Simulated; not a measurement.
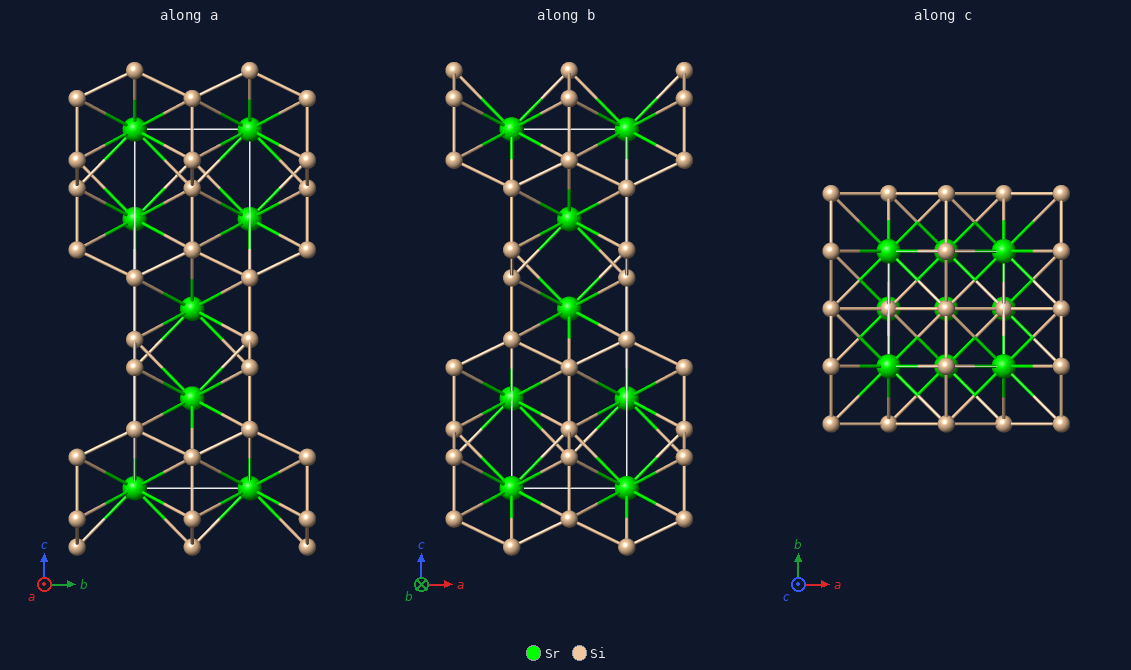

The image is a ball-and-stick drawing of a crystal, viewed along the a axis, along the b axis and along the c axis. Thin lines show the conventional unit cell, with boundary atoms drawn in all their periodic places. Some atoms of the next cells are drawn as well.

The composition is SrSi₂.

Question: What is Si bonded to?

Answer: Six Sr and three Si.

Question: Give the coordination environment of Sr.

Answer: Each Sr has twelve Si.

Question: What kind of network do the bonds form?

Answer: The bonds build a three-dimensional framework.

Starting structure: a structure as deposited in the Crystallography Open Database. Earlier steps of the study may have refined or changed the cell and positions. The program was used for an electronic-structure calculation on it.

Time and hardware: the run behind this (6 atoms in its input) took 46 s on 2 threads of Arm Neoverse V2. The host was shared, and the program was a development build.
